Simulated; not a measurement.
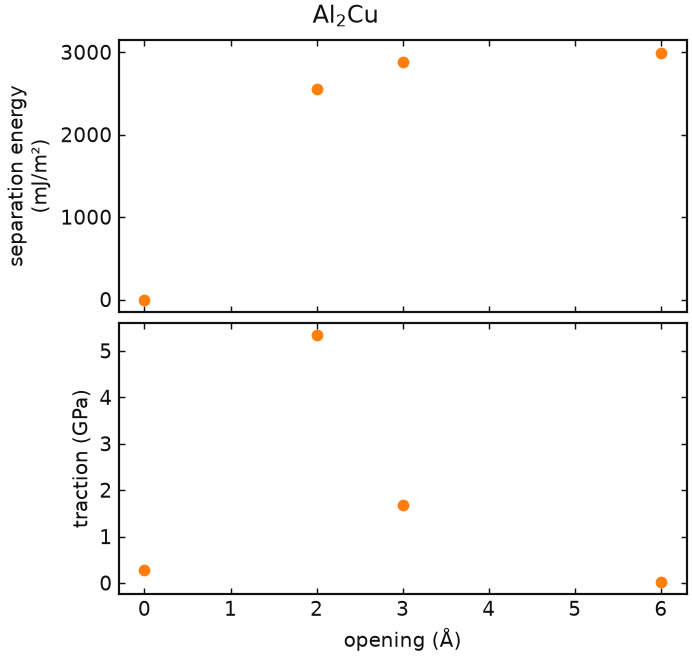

Plotted: separation energy and traction against opening for Al₂Cu, space group Fm-3m (No. 225).

Starting cell:
```yaml
crystal:
  lattice:
    - [-2.02736, 2.02736, -2.86699]
    - [-2.02736, -2.02736, 2.86699]
    - [0.00000, 8.10943, 5.73398]
  atoms:
    - { symbol: Al, position: [0.00000, 0.00000, 0.91665] }
    - { symbol: Al, position: [0.33333, 0.66667, 0.24998] }
    - { symbol: Al, position: [0.66667, 0.33333, 0.58332] }
    - { symbol: Al, position: [0.33333, 0.66667, 0.74998] }
    - { symbol: Al, position: [0.66667, 0.33333, 0.08332] }
    - { symbol: Al, position: [0.00000, 0.00000, 0.41665] }
    - { symbol: Cu, position: [0.66667, 0.33333, 0.83332] }
    - { symbol: Cu, position: [0.00000, 0.00000, 0.16665] }
    - { symbol: Cu, position: [0.33333, 0.66667, 0.49998] }
```

Method: rigid opening of a crystal across a plane by lengthening cell vector c along the normal, one cut a cell, unrelaxed, by plane-wave density functional theory with PAW datasets, free energies less that of the undisturbed cell; scalar-relativistic. Level: r2SCAN, no spin polarisation.

wave cutoff 500 eV; k mesh 13×13×5; occupations Gaussian; smearing width 0.15 eV; k shift (0, 0, 0) (mesh steps); start relaxed; height of the cut 0 (fraction of cell vector c).

The points at opening 0.5 Å and 1.0 Å are left out of the plot. What values does the calculation give there?

| opening (Å) | separation energy (mJ/m²) | traction (GPa) |
| --- | --- | --- |
| 0.5 | 665.2 | 18.94 |
| 1.0 | 1560.8 | 15.59 |

Run times: 6 of the runs behind this (r2SCAN single point; inputs of 9 atoms) took 52 s to 1.7 min of wall time each (median 66 s), on 2 threads of virtual AMD Turin (Zen 5). Launch command: `dft run input.yaml --threads 2 --pin off --max-ram 5120MiB --backend cpu --events-out ev --progress --plain --runs-dir out`. The hosts were shared, so the times are rough. The program was a development build.
